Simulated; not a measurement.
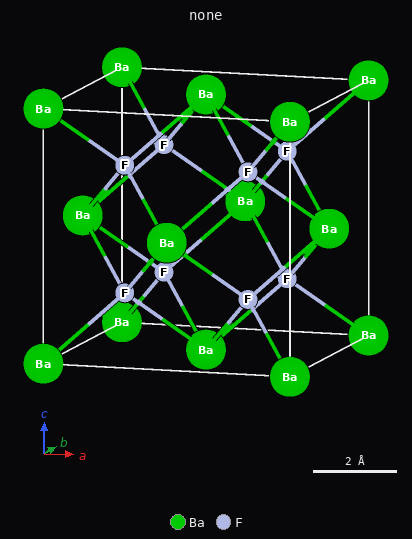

Solid BaF2 (set up in Fm-3m), relaxed (cell and atoms) with several dispersion corrections. The picture shows the result with none. A ball-and-stick model of the conventional cell (4 times the calculation's cell), seen slightly off an axis. Lengths and directions refer to the drawn axes.

Computed with an electronic-structure code: PBE, built-in PAW. Set-up: plane-wave cutoff 420 eV; k-point mesh 8 × 8 × 8; occupations fermi-dirac; smearing width 0.05 eV; no spin polarisation; cell and atoms relaxed; force threshold 0.01 eV/Å.

```json
{"dispersion correction": "D3(BJ)-ATM", "volume (Å³/atom)": "?", "a (Å)": "?"}
{"dispersion correction": "none", "volume (Å³/atom)": "20.306", "a (Å)": "6.246"}
{"dispersion correction": "D3(BJ)", "volume (Å³/atom)": "19.918", "a (Å)": "6.206"}
{"dispersion correction": "D4", "volume (Å³/atom)": "19.960", "a (Å)": "6.210"}
```

Fill in the missing row.

With D3(BJ)-ATM the volume falls between D3(BJ) (19.918) and D4 (19.960). The calculation gives 19.946 Å³/atom (a = 6.209 Å). In order of volume: D3(BJ) < D3(BJ)-ATM < D4 < none; the spread is 1.9 %.

Each member starts from this one structure; whether another phase lies lower wasn't checked.

Time and hardware: 4 timed runs behind this (inputs of 3 atoms) took 4.1 to 6.8 s of wall time each, on 2 threads of Arm Neoverse V1. Of these: PBE+D3(BJ) cell relaxation, 4.1 s; PBE+D4 cell relaxation, 4.4 s; PBE cell relaxation, 6.8 s. This isn't a like-for-like benchmark. The hosts were shared, and the program was a development build.
